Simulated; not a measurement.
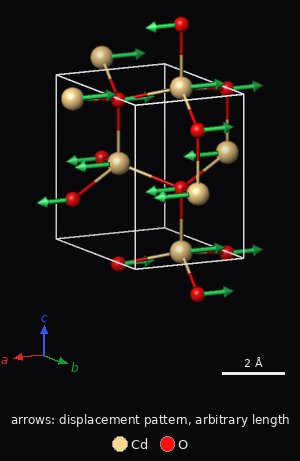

The lowest optical mode of a crystal of CdO, space group P6₃mc (No. 186), at the zone centre. The green arrows give the relative displacements of the atoms. The picture is a ball-and-stick view of the cell of the calculation, seen from a free direction.

The calculation used DFT PBE, scalar-relativistic, plane waves, PAW. (plane-wave cutoff 420 eV; k-point mesh 12 × 12 × 8; occupations fermi dirac; smearing width 0.15 eV; no spin polarisation)

The frequencies depend somewhat on the k-mesh and the smearing.

> Is this crystal at a minimum with respect to the drawn distortion?

Yes: this softest mode has a real frequency, and so have all others here. That speaks for this wave vector alone: the rest of the zone isn't judged here. This is the E₂ mode (doubly degenerate; one member of the set is drawn) at 56 cm⁻¹, the lowest optical level, Raman-active by symmetry. All motion is along a; atoms of one kind move against one another, with no net shift of any sublattice; it mainly bends the Cd–O bonds; the kinetic energy is shared as Cd 90 %, O 10 %.

Run time: a run of the PBE phonon calculation behind this took 13 min of wall time on one thread of Arm Neoverse V1, with a peak memory of 1.6 GiB. The command was `dft run input.yaml --threads 1 --pin off --max-ram 2560MiB --backend cpu --events-out ev --progress --plain --runs-dir out`. The host was shared, and the program was a development build.
